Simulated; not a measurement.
# Geometry relaxation, with input and output: Ga$_{8}$Sb$_{8}$SF$_{6}$ (part 6 of 6)

Continued. System: Ga$_{8}$Sb$_{8}$SF$_{6}$ (slab, 23 atoms in the cell). Method: DFT PBE+D3(BJ), scalar-relativistic, plane waves, PAW, no spin polarisation; cutoff 420 eV, 2×3×1 k-mesh, Gaussian smearing of 0.1 eV. The structure derives from an entry of the Crystallography Open Database. The input holds or restrains some coordinates. It belongs to a series of runs on one base structure; here: 1 SF6 a cell, tilted, over a bridge Ga-Ga site.

Geometry of the input (Å; fractional positions):
```
8.6681  0.0000  0.0000
0.0000  6.1293  0.0000
0.0000  0.0000  26.7919
Ga 0.2500  0.5000  0.2986
Ga 0.7500  0.5000  0.2986
Sb 0.5000  0.2500  0.2986
Sb 0.0000  0.2500  0.2986
Ga 0.5000  0.0000  0.3795
Ga 0.0000  0.0000  0.3795
Sb 0.7500  0.7500  0.3795
Sb 0.2500  0.7500  0.3795
Ga 0.7500  0.5081  0.4656
Ga 0.2500  0.5081  0.4656
Sb 0.0000  0.2576  0.4602
Sb 0.5000  0.2576  0.4602
Ga 0.0000  -0.0594  0.5262
Ga 0.5000  -0.0594  0.5262
Sb 0.2500  0.7227  0.5529
Sb 0.7500  0.7227  0.5529
S  0.7014  -0.2231  0.6838
F  0.5287  -0.1431  0.6793
F  0.8741  -0.3031  0.6883
F  0.6693  -0.4054  0.6434
F  0.7336  -0.0408  0.7241
F  0.6528  -0.3868  0.7265
F  0.7500  -0.0594  0.6410
```

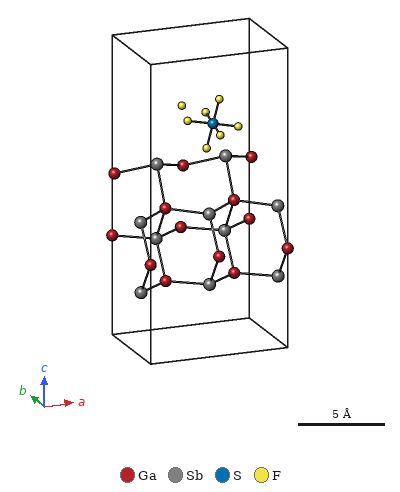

**Figure 1.** The geometry at step 38 of the log (ball-and-stick view of the cell of the calculation, with the vacuum cut short, seen slightly off an axis; bonded neighbours outside the cell are drawn too).

## Trajectory as extended XYZ, continued
```
23
Lattice="8.6681 0.0000 0.0000 0.0000 6.1293 0.0000 0.0000 0.0000 26.7919" Properties=species:S:1:pos:R:3:forces:R:3 step=34 energy=-87890.10340
Ga    2.1670    3.0646    8.0000    0.0022  -0.6446   0.9637
Ga    6.5011    3.0646    8.0000   -0.0019  -0.6451   0.9638
Sb    4.3340    1.5323    8.0000   -0.0004   0.0262  -1.1584
Sb    0.0000    1.5323    8.0000   -0.0001   0.0278  -1.1536
Ga    4.3340    0.0000   10.1670    0.0005   0.2729   0.2911
Ga    0.0000    0.0000   10.1670   -0.0001   0.2670   0.2923
Sb    6.5011    4.5969   10.1670    0.0000   0.3275  -0.0897
Sb    2.1670    4.5969   10.1670   -0.0007   0.3272  -0.0881
Ga    6.5030    3.1078   12.4738    0.0032   0.0050   0.0001
Ga    2.1645    3.1074   12.4741   -0.0031   0.0016   0.0027
Sb   -0.0011    1.5714   12.3303    0.0059  -0.0040  -0.0024
Sb    4.3345    1.5754   12.3281   -0.0062  -0.0001   0.0006
Ga   -0.0004   -0.3699   14.1025    0.0039  -0.0022  -0.0022
Ga    4.3343   -0.3772   14.0872   -0.0039  -0.0064   0.0074
Sb    2.1664    4.4192   14.8126    0.0045   0.0069  -0.0046
Sb    6.5018    4.4190   14.8119   -0.0049   0.0025   0.0006
S     4.4877    0.9143   18.2277   -0.0003   0.0060  -0.0006
F     2.9253    0.9423   18.5485   -0.0038   0.0110  -0.0149
F     6.0484    0.8846   17.8958    0.0049   0.0002   0.0097
F     4.3612   -0.6083   17.7587    0.0002   0.0223   0.0021
F     4.6121    2.4355   18.6899    0.0012  -0.0102  -0.0125
F     4.7889    0.4309   19.7183    0.0071   0.0200  -0.0339
F     4.1852    1.3992   16.7269   -0.0083  -0.0114   0.0267
23
Lattice="8.6681 0.0000 0.0000 0.0000 6.1293 0.0000 0.0000 0.0000 26.7919" Properties=species:S:1:pos:R:3:forces:R:3 step=35 energy=-87890.11090
Ga    2.1670    3.0646    8.0000    0.0019  -0.6453   0.9628
Ga    6.5011    3.0646    8.0000   -0.0018  -0.6460   0.9625
Sb    4.3340    1.5323    8.0000   -0.0003   0.0271  -1.1587
Sb    0.0000    1.5323    8.0000   -0.0003   0.0286  -1.1540
Ga    4.3340    0.0000   10.1670   -0.0004   0.2769   0.2945
Ga    0.0000    0.0000   10.1670    0.0005   0.2674   0.2899
Sb    6.5011    4.5969   10.1670   -0.0003   0.3288  -0.0867
Sb    2.1670    4.5969   10.1670   -0.0012   0.3281  -0.0868
Ga    6.5030    3.1094   12.4750   -0.0012  -0.0058   0.0014
Ga    2.1630    3.1098   12.4757    0.0010  -0.0031  -0.0020
Sb   -0.0004    1.5718   12.3297   -0.0053   0.0024   0.0019
Sb    4.3324    1.5767   12.3282    0.0054   0.0012   0.0002
Ga   -0.0011   -0.3694   14.1020   -0.0041   0.0053  -0.0023
Ga    4.3322   -0.3763   14.0875    0.0040   0.0051  -0.0044
Sb    2.1657    4.4228   14.8129   -0.0024  -0.0050   0.0050
Sb    6.4998    4.4221   14.8132    0.0022  -0.0016  -0.0009
S     4.4871    1.0450   18.1553    0.0012   0.0010   0.0100
F     2.9253    1.0907   18.4784    0.0042   0.0090  -0.0196
F     6.0473    0.9969   17.8210   -0.0034   0.0022   0.0125
F     4.3538   -0.4941   17.7417    0.0004   0.0410   0.0063
F     4.6185    2.5820   18.5618    0.0009  -0.0291  -0.0194
F     4.7899    0.6145   19.6620    0.0075   0.0204  -0.0416
F     4.1830    1.4758   16.6379   -0.0086  -0.0087   0.0292
23
Lattice="8.6681 0.0000 0.0000 0.0000 6.1293 0.0000 0.0000 0.0000 26.7919" Properties=species:S:1:pos:R:3:forces:R:3 step=36 energy=-87890.11779
Ga    2.1670    3.0646    8.0000    0.0024  -0.6452   0.9627
Ga    6.5011    3.0646    8.0000   -0.0024  -0.6460   0.9629
Sb    4.3340    1.5323    8.0000   -0.0007   0.0275  -1.1597
Sb    0.0000    1.5323    8.0000   -0.0001   0.0287  -1.1538
Ga    4.3340    0.0000   10.1670    0.0006   0.2756   0.2912
Ga    0.0000    0.0000   10.1670   -0.0007   0.2666   0.2898
Sb    6.5011    4.5969   10.1670   -0.0009   0.3278  -0.0856
Sb    2.1670    4.5969   10.1670   -0.0012   0.3280  -0.0853
Ga    6.5022    3.1091   12.4757    0.0002   0.0058  -0.0004
Ga    2.1625    3.1081   12.4752   -0.0001   0.0032   0.0025
Sb   -0.0026    1.5727   12.3291    0.0051  -0.0020  -0.0012
Sb    4.3332    1.5771   12.3271   -0.0053  -0.0016  -0.0015
Ga   -0.0031   -0.3671   14.1015    0.0036  -0.0047   0.0014
Ga    4.3317   -0.3767   14.0844   -0.0037  -0.0064   0.0043
Sb    2.1639    4.4226   14.8124   -0.0002   0.0081  -0.0054
Sb    6.4992    4.4226   14.8131    0.0001   0.0043  -0.0013
S     4.4897    1.1733   18.0823    0.0006  -0.0015   0.0100
F     2.9287    1.2387   18.4063    0.0055   0.0077  -0.0212
F     6.0489    1.1049   17.7468   -0.0047   0.0031   0.0130
F     4.3482   -0.3805   17.7276    0.0006   0.0497   0.0060
F     4.6290    2.7244   18.4291    0.0004  -0.0382  -0.0200
F     4.7935    0.7990   19.6038    0.0072   0.0199  -0.0467
F     4.1840    1.5468   16.5492   -0.0063  -0.0104   0.0383
23
Lattice="8.6681 0.0000 0.0000 0.0000 6.1293 0.0000 0.0000 0.0000 26.7919" Properties=species:S:1:pos:R:3:forces:R:3 step=37 energy=-87890.12354
Ga    2.1670    3.0646    8.0000    0.0028  -0.6464   0.9612
Ga    6.5011    3.0646    8.0000   -0.0029  -0.6471   0.9609
Sb    4.3340    1.5323    8.0000   -0.0005   0.0292  -1.1613
Sb    0.0000    1.5323    8.0000   -0.0004   0.0300  -1.1547
Ga    4.3340    0.0000   10.1670   -0.0006   0.2781   0.2893
Ga    0.0000    0.0000   10.1670    0.0002   0.2692   0.2906
Sb    6.5011    4.5969   10.1670   -0.0017   0.3328  -0.0859
Sb    2.1670    4.5969   10.1670   -0.0010   0.3323  -0.0862
Ga    6.5013    3.1121   12.4764    0.0009  -0.0075   0.0016
Ga    2.1622    3.1123   12.4769   -0.0011  -0.0047  -0.0021
Sb   -0.0017    1.5758   12.3276   -0.0054   0.0013   0.0028
Sb    4.3311    1.5791   12.3256    0.0056   0.0031   0.0027
Ga   -0.0035   -0.3630   14.1005   -0.0044   0.0090  -0.0078
Ga    4.3297   -0.3757   14.0821    0.0043   0.0064  -0.0021
Sb    2.1619    4.4291   14.8118    0.0004  -0.0061   0.0063
Sb    6.4989    4.4286   14.8124   -0.0001  -0.0022  -0.0010
S     4.4953    1.2994   18.0082    0.0010  -0.0012   0.0125
F     2.9350    1.3865   18.3305    0.0062   0.0057  -0.0243
F     6.0538    1.2088   17.6739   -0.0057   0.0032   0.0171
F     4.3447   -0.2669   17.7148    0.0004   0.0584   0.0061
F     4.6437    2.8626   18.2926    0.0000  -0.0500  -0.0181
F     4.7986    0.9838   19.5433    0.0083   0.0198  -0.0575
F     4.1901    1.6134   16.4606   -0.0063  -0.0131   0.0492
23
Lattice="8.6681 0.0000 0.0000 0.0000 6.1293 0.0000 0.0000 0.0000 26.7919" Properties=species:S:1:pos:R:3:forces:R:3 step=38 energy=-87890.12714
Ga    2.1670    3.0646    8.0000    0.0024  -0.6461   0.9610
Ga    6.5011    3.0646    8.0000   -0.0025  -0.6466   0.9611
Sb    4.3340    1.5323    8.0000   -0.0008   0.0299  -1.1609
Sb    0.0000    1.5323    8.0000   -0.0002   0.0300  -1.1559
Ga    4.3340    0.0000   10.1670    0.0004   0.2796   0.2915
Ga    0.0000    0.0000   10.1670   -0.0008   0.2656   0.2845
Sb    6.5011    4.5969   10.1670   -0.0023   0.3326  -0.0854
Sb    2.1670    4.5969   10.1670   -0.0007   0.3330  -0.0841
Ga    6.5016    3.1116   12.4768   -0.0053   0.0106  -0.0005
Ga    2.1615    3.1106   12.4764    0.0056   0.0076   0.0043
Sb   -0.0035    1.5776   12.3251    0.0070   0.0007  -0.0012
Sb    4.3326    1.5807   12.3254   -0.0073  -0.0062  -0.0065
Ga   -0.0046   -0.3598   14.0954    0.0058  -0.0131   0.0117
Ga    4.3302   -0.3730   14.0817   -0.0055  -0.0099  -0.0002
Sb    2.1610    4.4303   14.8113   -0.0080   0.0131  -0.0096
Sb    6.4991    4.4306   14.8107    0.0086   0.0092  -0.0046
S     4.5039    1.4223   17.9371    0.0010  -0.0031   0.0216
F     2.9437    1.5336   18.2538    0.0123   0.0011  -0.0314
F     6.0621    1.3070   17.6079   -0.0113   0.0048   0.0260
F     4.3429   -0.1555   17.7091    0.0012   0.0911   0.0088
F     4.6624    2.9965   18.1550   -0.0015  -0.0866  -0.0172
F     4.8035    1.1695   19.4856    0.0081   0.0219  -0.0911
F     4.2022    1.6724   16.3753   -0.0062  -0.0187   0.0776
23
Lattice="8.6681 0.0000 0.0000 0.0000 6.1293 0.0000 0.0000 0.0000 26.7919" Properties=species:S:1:pos:R:3:forces:R:3 step=40 energy=-87890.12871
Ga    2.1670    3.0646    8.0000    0.0023  -0.6473   0.9597
Ga    6.5011    3.0646    8.0000   -0.0022  -0.6472   0.9594
Sb    4.3340    1.5323    8.0000   -0.0003   0.0314  -1.1610
Sb    0.0000    1.5323    8.0000   -0.0003   0.0310  -1.1580
Ga    4.3340    0.0000   10.1670   -0.0007   0.2829   0.2921
Ga    0.0000    0.0000   10.1670    0.0009   0.2676   0.2841
Sb    6.5011    4.5969   10.1670   -0.0025   0.3377  -0.0874
Sb    2.1670    4.5969   10.1670    0.0009   0.3377  -0.0846
Ga    6.5026    3.1138   12.4768   -0.0067   0.0007   0.0007
Ga    2.1634    3.1150   12.4783    0.0067   0.0010  -0.0003
Sb   -0.0006    1.5816   12.3227   -0.0002   0.0033   0.0006
Sb    4.3326    1.5826   12.3248    0.0003  -0.0048  -0.0058
Ga   -0.0007   -0.3558   14.0912   -0.0002  -0.0037   0.0113
Ga    4.3316   -0.3710   14.0814    0.0011  -0.0007  -0.0071
Sb    2.1623    4.4361   14.8115   -0.0080   0.0025  -0.0005
Sb    6.5032    4.4370   14.8078    0.0079   0.0028  -0.0015
S     4.5136    1.4927   17.9030    0.0017  -0.0086   0.0275
F     2.9522    1.6302   18.2033    0.0138  -0.0029  -0.0238
F     6.0730    1.3509   17.5897   -0.0138   0.0063   0.0193
F     4.3408   -0.0925   17.7409    0.0034   0.1018   0.0069
F     4.6838    3.0739   18.0541   -0.0040  -0.0999  -0.0136
F     4.8018    1.3041   19.4630    0.0002   0.0163  -0.0943
F     4.2234    1.6778   16.3291    0.0000  -0.0094   0.0797
23
Lattice="8.6681 0.0000 0.0000 0.0000 6.1293 0.0000 0.0000 0.0000 26.7919" Properties=species:S:1:pos:R:3:forces:R:3 step=41 energy=-87890.12958
Ga    2.1670    3.0646    8.0000    0.0032  -0.6476   0.9594
Ga    6.5011    3.0646    8.0000   -0.0030  -0.6473   0.9593
Sb    4.3340    1.5323    8.0000   -0.0001   0.0314  -1.1624
Sb    0.0000    1.5323    8.0000   -0.0002   0.0310  -1.1573
Ga    4.3340    0.0000   10.1670   -0.0006   0.2803   0.2863
Ga    0.0000    0.0000   10.1670    0.0010   0.2699   0.2883
Sb    6.5011    4.5969   10.1670   -0.0023   0.3387  -0.0872
Sb    2.1670    4.5969   10.1670    0.0016   0.3388  -0.0844
Ga    6.5023    3.1143   12.4771   -0.0006  -0.0003  -0.0001
Ga    2.1651    3.1157   12.4786    0.0003  -0.0001  -0.0001
Sb    0.0000    1.5827   12.3231    0.0002   0.0001   0.0004
Sb    4.3333    1.5823   12.3236    0.0001  -0.0003   0.0003
Ga    0.0007   -0.3533   14.0937    0.0002   0.0010   0.0003
Ga    4.3331   -0.3717   14.0795    0.0005  -0.0006  -0.0016
Sb    2.1630    4.4374   14.8117   -0.0006  -0.0007   0.0002
Sb    6.5053    4.4382   14.8076    0.0001  -0.0002   0.0003
S     4.5139    1.4965   17.9053   -0.0057   0.0197  -0.0552
F     2.9517    1.6462   18.1953    0.0050  -0.0011   0.0043
F     6.0740    1.3436   17.6005   -0.0042  -0.0028   0.0072
F     4.3316   -0.0843   17.7524    0.0016   0.0017   0.0101
F     4.6932    3.0746   18.0445    0.0008  -0.0034   0.0057
F     4.7943    1.3185   19.4638   -0.0005  -0.0023   0.0093
F     4.2317    1.6728   16.3310    0.0034  -0.0038   0.0182
23
Lattice="8.6681 0.0000 0.0000 0.0000 6.1293 0.0000 0.0000 0.0000 26.7919" Properties=species:S:1:pos:R:3:forces:R:3 step=42 energy=-87890.12973
Ga    2.1670    3.0646    8.0000    0.0033  -0.6478   0.9595
Ga    6.5011    3.0646    8.0000   -0.0031  -0.6472   0.9594
Sb    4.3340    1.5323    8.0000   -0.0001   0.0313  -1.1625
Sb    0.0000    1.5323    8.0000   -0.0002   0.0309  -1.1572
Ga    4.3340    0.0000   10.1670   -0.0004   0.2805   0.2864
Ga    0.0000    0.0000   10.1670    0.0008   0.2698   0.2884
Sb    6.5011    4.5969   10.1670   -0.0023   0.3379  -0.0867
Sb    2.1670    4.5969   10.1670    0.0018   0.3388  -0.0844
Ga    6.5025    3.1142   12.4773   -0.0005   0.0010   0.0005
Ga    2.1653    3.1154   12.4783    0.0004   0.0003   0.0001
Sb    0.0002    1.5826   12.3231    0.0008  -0.0006  -0.0001
Sb    4.3335    1.5821   12.3238   -0.0006  -0.0005  -0.0007
Ga    0.0015   -0.3531   14.0940   -0.0009  -0.0003   0.0001
Ga    4.3330   -0.3728   14.0786    0.0011  -0.0010   0.0003
Sb    2.1631    4.4365   14.8119   -0.0002   0.0011  -0.0010
Sb    6.5058    4.4385   14.8079    0.0006   0.0001  -0.0018
S     4.5140    1.5076   17.9021    0.0010  -0.0095   0.0365
F     2.9513    1.6631   18.1857   -0.0016   0.0043  -0.0095
F     6.0749    1.3474   17.6071    0.0008   0.0026  -0.0066
F     4.3279   -0.0740   17.7597   -0.0017  -0.0001  -0.0080
F     4.6976    3.0853   18.0349   -0.0003   0.0019  -0.0093
F     4.7865    1.3371   19.4640    0.0006   0.0040  -0.0028
F     4.2396    1.6748   16.3269    0.0006   0.0025  -0.0008
```

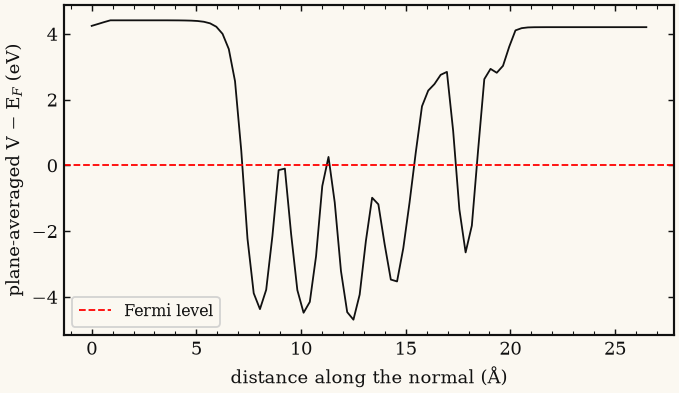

**Figure 2.** Plane average of the electrostatic potential energy of an electron across the cell, from the Fermi level. The vacuum level lies 4.20 eV above the Fermi level on the upper side and 4.41 eV on the lower.

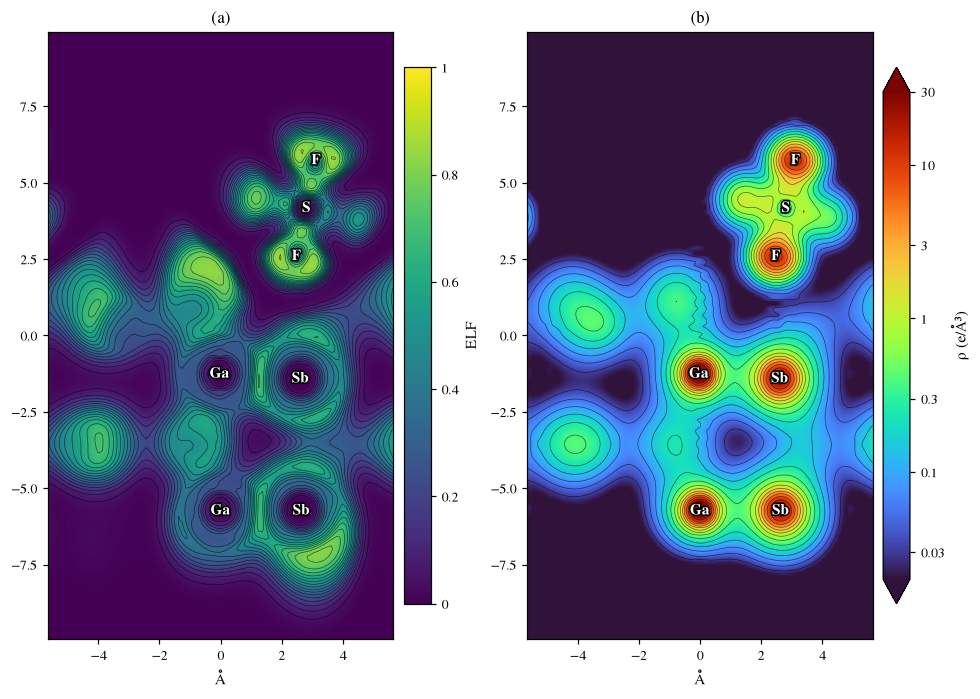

**Figure 3.** (a) electron localisation function; (b) valence charge density (pseudo) on the (110) plane of the calculation cell, a cut from vacuum to vacuum. Atoms in the plane: Ga, Sb, S and F. S–F (1.59 Å): the density is about 1.7 e/Å³ at the midpoint; the ELF peaks at about 0.80 between the atoms (a polar covalent bond). Ga–Sb (2.65 Å): the density is about 0.41 e/Å³ at the midpoint; the ELF peaks at about 0.70 between the atoms. The density dies away to nearly zero in the vacuum. The strong features right at Ga lie inside the PAW spheres (semicore, d or f shells) and say nothing about bonding. The plotted fields are those of the smooth pseudo-waves, so they aren't physical inside the PAW spheres.

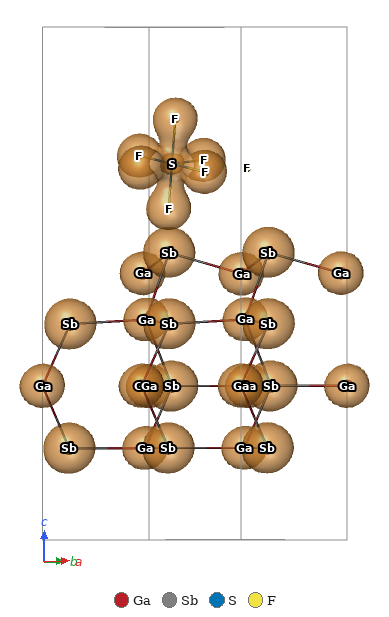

**Figure 4.** Isosurface of the valence electron density at 0.8 e/Å³ (orange), seen at an oblique angle. Sticks mark near contacts. At this value the density breaks into separate islands; it holds about 70 % of the electrons treated as valence (semicore included). It is pinched off along the Ga–Sb (2.62 Å), Ga–Sb (2.67 Å) and Ga–Sb (2.75 Å) contacts. On the grid the lowest density along these lines, outside the cores, is 1.5 e/Å³ (S–F, 1.59 Å), 0.42 e/Å³ (Ga–Sb, 2.62 Å), 0.38 e/Å³ (Ga–Sb, 2.67 Å) and 0.34 e/Å³ (Ga–Sb, 2.75 Å).

## Summary

```tsv
quantity	value
outcome	converged under the restraints of the input
electrons treated	272
free energy	−87890.1297 eV
vacuum level above the Fermi level, top face	4.20 eV
vacuum level above the Fermi level, bottom face	4.41 eV
Fermi energy	0.130 eV
gap on the k-point mesh	0.31 eV
final volume	1423.42 Å³
work function (upper face)	4.20 eV
largest force (length of the vector) at the end, held atoms and coordinates included	1.163 eV/Å
hardware	4 threads of Intel Xeon @ 2.90GHz (Ice Lake), 16 GiB of memory available, shared host
wall time	18 min (CPU time 57 min)
peak memory	3.7 GiB
```

Warnings of the run: the exchange-correlation potential is rough where the density is thin.
